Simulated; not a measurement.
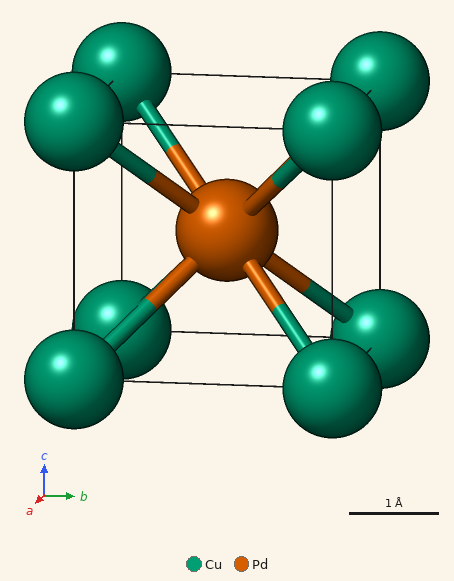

Normal modes of a crystal of CuPd, space group Pm-3m (No. 221), at the zone centre. Style: ball-and-stick. Shown: the cell of the calculation, slightly off an axis.

All numbers below come from DFT PBEsol, scalar-relativistic, plane waves, PAW. (plane-wave cutoff 420 eV; k-point mesh 14 × 14 × 14; occupations fermi dirac; smearing width 0.15 eV; no spin polarisation)

The frequencies depend somewhat on the k-mesh and the smearing.

Which optical modes does it have, at what frequencies, and is it stable there?

Answer. The calculation's cell holds 2 atoms, so there are 3 optical modes, in 1 level. The optical modes span T₁u. No level is unstable.

```
level  symmetry  frequency (cm⁻¹)         activity
    1       T₁u               224  infrared-active
```

The crystal is a metal, so free carriers screen the infrared response.

The modes drawn as arrows (one member of each degenerate set):

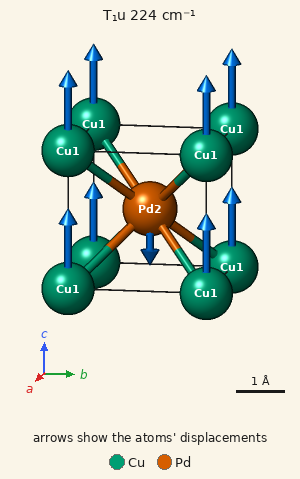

A run of the PBEsol phonon calculation behind this took 47 s (wall time) on one thread of Arm Neoverse V1, with a peak memory of 0.75 GiB. The command was `dft run input.yaml --threads 1 --pin off --max-ram 3072MiB --backend cpu --events-out ev --progress --plain --runs-dir out`. The host was shared, and the program was a development build.
